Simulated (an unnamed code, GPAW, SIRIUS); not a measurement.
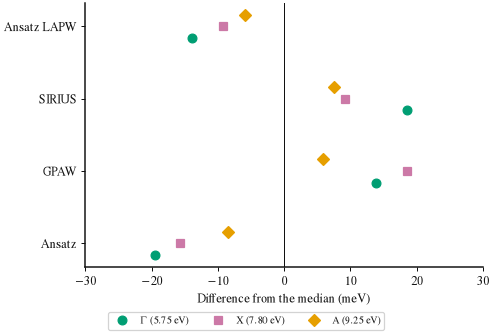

Lowest conduction level at each named k point, counted from the valence-band top at Γ, for SiO$_{2}$, space group P4_32_12 (No. 96), 12 atoms in the cell; a = 4.976 Å, c = 6.901 Å (tetragonal axes). Four runs by three programs used PBE (no spin polarisation, no spin-orbit coupling) on the same cell and 6×6×4 k mesh. The plot shows each result less the median of the plane-wave and all-electron runs, which the legend gives. The cell is at 5 GPa in the unnamed code.

Q: How well do the programs agree?

A: The plane-wave and all-electron programs (unnamed code, GPAW, SIRIUS and unnamed-code LAPW) agree within 38 meV at these points.

| program | kind | valence electrons | Γ (eV) | X (eV) | A (eV) |
| --- | --- | --- | --- | --- | --- |
| unnamed code | plane waves | 64 | 5.730 | 7.782 | 9.237 |
| GPAW | plane waves | 64 | 5.763 | 7.816 | 9.251 |
| SIRIUS | plane waves | 64 | 5.768 | 7.807 | 9.253 |
| unnamed-code LAPW | all-electron | – | 5.735 | 7.788 | 9.239 |

Settings. Unnamed-code PAW, 420 eV cutoff, Fermi-Dirac smearing of 0.05 eV (unnamed code). GPAW PAW data sets (gpaw-data 1.2.1), 800 eV cutoff, Fermi-Dirac smearing of 0.05 eV (GPAW 26.7.0). PseudoDojo 0.4.1 PBE standard (scalar relativistic), 1152 eV cutoff, Fermi-Dirac smearing of 0.05 eV (SIRIUS 7.10.0). all-electron LAPW, 6×6×4 k mesh in the self-consistent step, Fermi-Dirac smearing of 0.05 eV (unnamed code).

LDA, GGA and most meta-GGA functionals understate gaps. The usual form of SiO2 is α-quartz.

Timing (inputs of 12 atoms): PBE single point in the unnamed code, 4 s on 4 threads. The hosts were shared, so the times are rough. The unnamed code was a development build.
